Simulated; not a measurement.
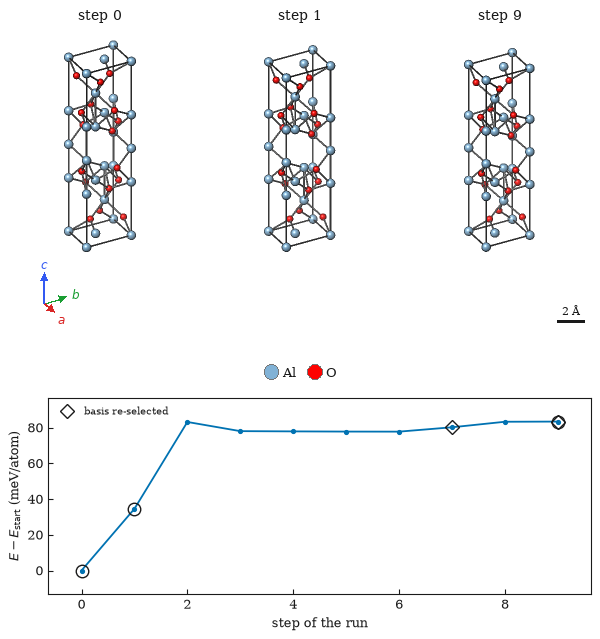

Frames of a relaxation of solid Al₂O₃ (set up in R-3), marked on the history of the run. The picture is a ball-and-stick view of the conventional cell (3 times the calculation's cell), seen slightly off an axis. Lengths and directions refer to the drawn axes.

The run lets cell and atoms move.

The calculation used an electronic-structure code, Kohn-Sham DFT of a periodic cell, PBE, built-in PAW.

The input:
```yaml
crystal:
  lattice:
    - [2.3988000139, 1.3849478338, 4.4627087]
    - [-2.3988000139, 1.3849478338, 4.4627087]
    - [0.0, -2.7698956675, 4.4627087]
  atoms:
    - { symbol: Al, position: [0.69319815, 0.69319815, 0.69319815] }
    - { symbol: Al, position: [0.30680185, 0.30680185, 0.30680185] }
    - { symbol: Al, position: [0.5, 0.5, 0.5] }
    - { symbol: Al, position: [0.0, 0.0, 0.0] }
    - { symbol: O, position: [0.10797252, 0.39603771, 0.72036147] }
    - { symbol: O, position: [0.27963853, 0.89202748, 0.60396229] }
    - { symbol: O, position: [0.60396229, 0.27963853, 0.89202748] }
    - { symbol: O, position: [0.39603771, 0.72036147, 0.10797252] }
    - { symbol: O, position: [0.72036147, 0.10797252, 0.39603771] }
    - { symbol: O, position: [0.89202748, 0.60396229, 0.27963853] }
hamiltonian:
  xc: pbe
  pseudopotentials: { kind: paw }
kpoints:
  mp_grid: { grid: [5, 5, 5] }
scf:
  occupations: { method: fermi_dirac, width: 0.05 }
output:
  forces: true
  stress: true
  eigenvalues: true
relax:
  f_tol: 0.01
  max_steps: 40
  cell: { stress_tol: 0.05, p_target: 30.0 }
```

Run as
```bash
dft run input.yaml --threads 4 --pin off --max-ram 11264MiB --backend cpu --events-out ev --progress --plain --runs-dir out
```

**Describe the path.**

After 7 accepted moves (9 points after the start) the energy has risen by 83.4 meV per atom. With the target pressure of 30 GPa, the enthalpy E + pV changes by −60.0 meV per atom. The largest force component goes from 0.23 to 0.00094 eV/Å. Pressure: 8.02 GPa at the start and 29.98 GPa at the end. The SCF was repeated twice at an unchanged geometry on a basis and grid sized afresh for the cell, which shifted the energy by 2.4 meV per atom at most. The largest moves relative to the cell, 0.042 Å, are those of O atoms. Largest moves by element: O 0.042 Å, Al 0.035 Å. The volume changes by −8.6 %, with a = b 4.798 → 4.684 Å (−2.4 %), c 13.388 → 12.837 Å (−4.1 %). Some distances before and after: Al–Al 2.587 → 2.515 Å, Al–O 1.917 → 1.848 Å, Al–O 1.828 → 1.783 Å. The space group stays R-3 (No. 148). From step 0 to 1: O atoms move most (0.03 Å), volume −5.1 %, energy +34.6 meV per atom. From step 1 to 9: Al atoms move most (0.03 Å), volume −3.7 %, energy +48.8 meV per atom.

A run of the PBE cell relaxation behind this (10 atoms in its input) took 13 s of wall time on 4 threads of Arm Neoverse V1, with a peak memory of 0.42 GiB. The host was shared with other jobs. The program was a development build.
